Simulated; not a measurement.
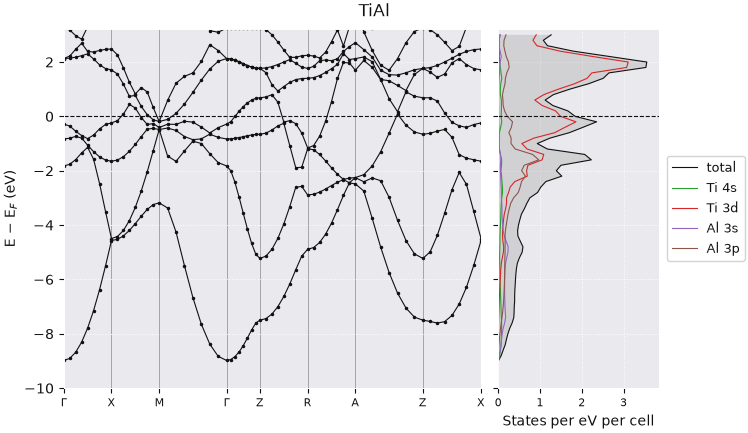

Band structure and density of states of TiAl, space group P4/mmm, 2 atoms in the cell. Computed with an electronic-structure code: DFT, PBE, PAW with the program's default frozen-core files, scalar-relativistic, no spin polarisation, 12×12×8 k mesh, 420 eV cutoff. Energies are counted from the Fermi level. The path runs straight from each named point to the next. The partial curves are projected on Löwdin-orthogonalised atomic shells.

A metal: bands cross the Fermi level along this path. Bands cross the Fermi level on X–M, M–Γ, Γ–Z, Z–R, R–A, A–Z and Z–X, and not on Γ–X. At R the nearest levels lie 1.16 eV below and 1.40 eV above the Fermi level. The density of states at the Fermi level is about 2 per eV and cell (mean within 0.25 eV), or 0.98 per atom.

Run time: the run behind this (2 atoms in its input) took 11 s of wall time on one thread (processor not recorded). The program was a development build.
